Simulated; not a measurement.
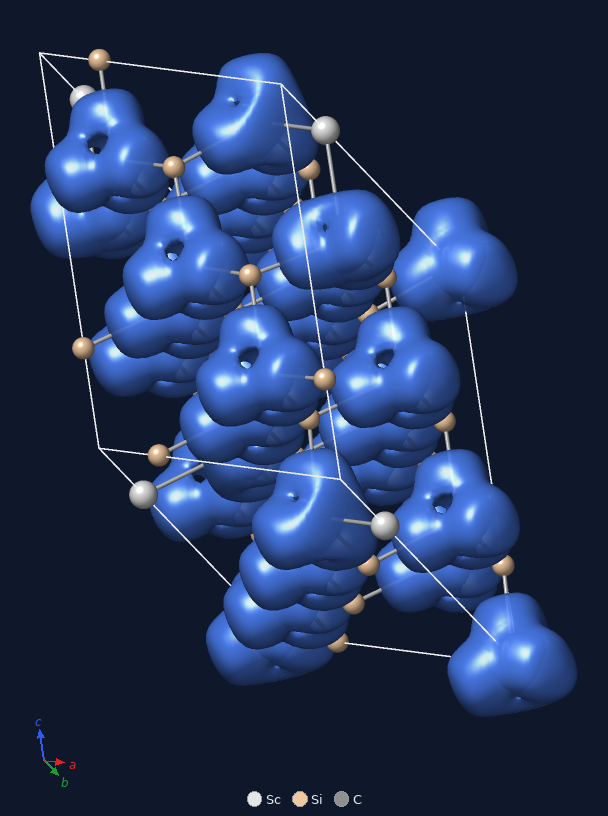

Figure. ScSi$_{15}$C$_{16}$ (cell with a defect). Isosurface of the electron localisation function at 0.7 (blue), seen at an oblique angle. Only the valence region is drawn (cores and ρ < 0.01 e/Å³ removed). Sticks mark near contacts.

Spin-polarised.

The calculation used an electronic-structure code, DFT PBE, scalar-relativistic, plane waves, PAW.

In a PAW calculation such maps are meaningful between the atoms, not at the nuclei.

```cif
data_structure
_symmetry_space_group_name_H-M 'P 1'
_symmetry_Int_Tables_number 1
_cell_length_a 7.5859
_cell_length_b 7.5859
_cell_length_c 7.5859
_cell_angle_alpha 109.471
_cell_angle_beta 109.471
_cell_angle_gamma 109.471
_cell_volume 336.05
loop_
_atom_site_label
_atom_site_type_symbol
_atom_site_fract_x
_atom_site_fract_y
_atom_site_fract_z
_atom_site_occupancy
Sc1 Sc 0.00000 0.25000 0.00000 1
Si1 Si 0.25112 0.25000 0.74657 1
Si2 Si 0.00000 0.50112 0.74657 1
Si3 Si 0.50000 0.25000 0.50000 1
Si4 Si 0.25343 0.50343 0.50455 1
Si5 Si 0.00000 0.75000 0.50000 1
Si6 Si 0.74657 0.25000 0.25112 1
Si7 Si 0.50455 0.50343 0.25343 1
Si8 Si 0.25343 0.75455 0.25343 1
Si9 Si 0.00000 0.99657 0.25112 1
Si10 Si 0.74657 0.50112 0.00000 1
Si11 Si 0.50000 0.75000 0.00000 1
Si12 Si 0.25112 0.99657 0.00000 1
Si13 Si 0.74888 0.74545 0.74888 1
Si14 Si 0.49545 0.99888 0.74888 1
Si15 Si 0.74888 0.99888 0.49545 1
C1 C 0.27913 0.52913 0.27913 1
C2 C 0.49739 0.50155 0.00000 1
C3 C 0.25155 0.74739 0.00000 1
C4 C 0.74845 0.49583 0.74845 1
C5 C 0.50261 0.75261 0.75417 1
C6 C 0.24583 0.99845 0.74845 1
C7 C 0.00000 0.50155 0.49739 1
C8 C 0.75417 0.75261 0.50261 1
C9 C 0.50261 0.00417 0.50261 1
C10 C 0.25155 0.25000 0.49739 1
C11 C 0.00000 0.74739 0.25155 1
C12 C 0.74845 0.99845 0.24583 1
C13 C 0.49739 0.25000 0.25155 1
C14 C 0.00000 0.97087 0.00000 1
C15 C 0.72087 0.25000 0.00000 1
C16 C 0.00000 0.25000 0.72087 1
```

> Where are the electrons localised?

At this value the surface marks out 16 regions on C in which the atom's valence shell and bonds are merged, counted in one cell of 32 atoms. Any copies at cell faces, edges or corners count once. Profiles from the grid: Si–C (1.85 Å): the ELF peaks at about 0.90 between the atoms. Sc–C (2.12 Å): the ELF peaks at about 0.85 in the valence shell of C, 0.7 Å from its nucleus, and is about 0.30 at the midpoint.

> Metal or insulator at this level of theory?

It has no gap at the Fermi level at this level of theory.

Run time: the PBE relaxation behind this (32 atoms in its input) took 21 s on 8 threads of Arm Neoverse V1, with a peak memory of 1 GiB. The command was `dft run input.yaml --threads 8 --pin off --max-ram 16384MiB --backend cpu --events-out ev --progress --plain --runs-dir out`. The host was shared with other jobs. The program was a development build.
